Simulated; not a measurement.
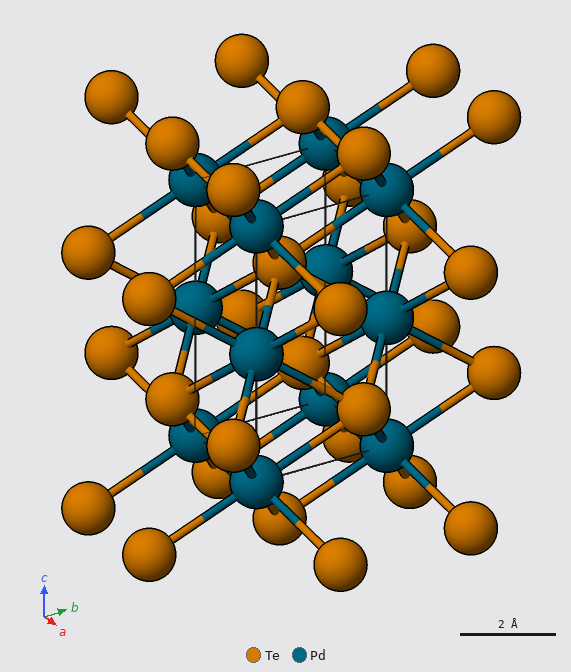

The figure gives a ball-and-stick picture of the atoms, viewed slightly off an axis. Thin lines show the simulation cell, with boundary atoms drawn in all their periodic places. Neighbours across the faces are drawn wherever a bond reaches them.

Input deck:
```yaml
crystal:
  lattice:
    - [4.1569632409, 0.0, 0.0]
    - [-2.0784816205, 3.6000357692, 0.0]
    - [0.0, 0.0, 5.6179537171]
  atoms:
    - { symbol: Te, position: [0.3333333333, 0.6666666667, 0.25] }
    - { symbol: Te, position: [0.6666666667, 0.3333333333, 0.75] }
    - { symbol: Pd, position: [0.0, 0.0, 0.0] }
    - { symbol: Pd, position: [0.0, 0.0, 0.5] }
basis:
  ecutwfc: 420
kpoints:
  mp_grid: { grid: [12, 12, 8] }
  band_path:
    path:
      - [[0.0, 0.0, 0.0], [0.5, 0.0, 0.0], [0.33333333, 0.33333333, 0.0], [0.0, 0.0, 0.0], [0.0, 0.0, 0.5], [0.5, 0.0, 0.5], [0.33333333, 0.33333333, 0.5], [0.0, 0.0, 0.5]]
      - [[0.5, 0.0, 0.5], [0.5, 0.0, 0.0]]
      - [[0.33333333, 0.33333333, 0.5], [0.33333333, 0.33333333, 0.0]]
    npoints: 14
hamiltonian:
  xc: pbesol
scf:
  occupations: { method: gaussian, width: 0.1 }
  n_extra_bands: 10
output:
  forces: true
  stress: true
  eigenvalues: true
  populations: true
  dos: { projected: true, de: 0.02, nscf_kmesh: { grid: [18, 18, 12] } }
  bader: true
  write_density: true
  write_potential: true
  elf: true
  volumetric_format: npy
```
Run as:
```sh
dft run input.yaml --threads 1 --pin off --max-ram 2560MiB --backend cpu --events-out ev --progress --plain --runs-dir out
```

The calculation used DFT PBEsol, scalar-relativistic, plane waves, PAW, with a cutoff energy of 420 eV, a 12×12×8 mesh of k-points, Gaussian smearing of 0.1 eV, no spin polarisation.

Question: What charge does Bader's analysis assign to each element?

Answer: Te +0.22 e; Pd -0.22 e. Little charge moves, as in a metallic or covalent solid.

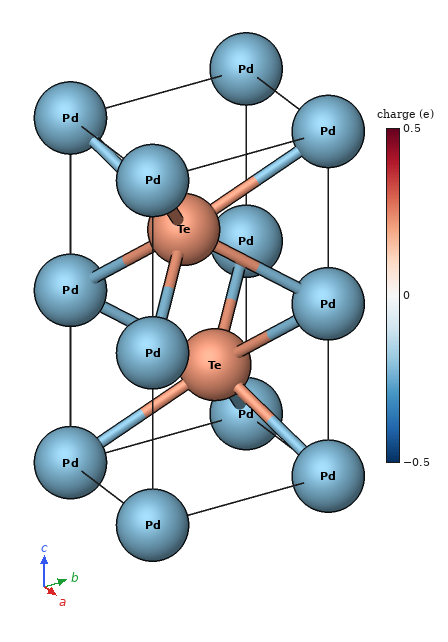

The atoms coloured by those charges.

It goes back to a structure as deposited in the Crystallography Open Database. Earlier steps of the study may have refined or changed the cell and positions. The program was used for an electronic-structure calculation on it.

The PBEsol single point behind this (4 atoms in its input) took 86 s of wall time on one thread of Arm Neoverse V1, with a peak memory of 0.75 GiB. The host was shared, so the time is rough. The program was a development build.
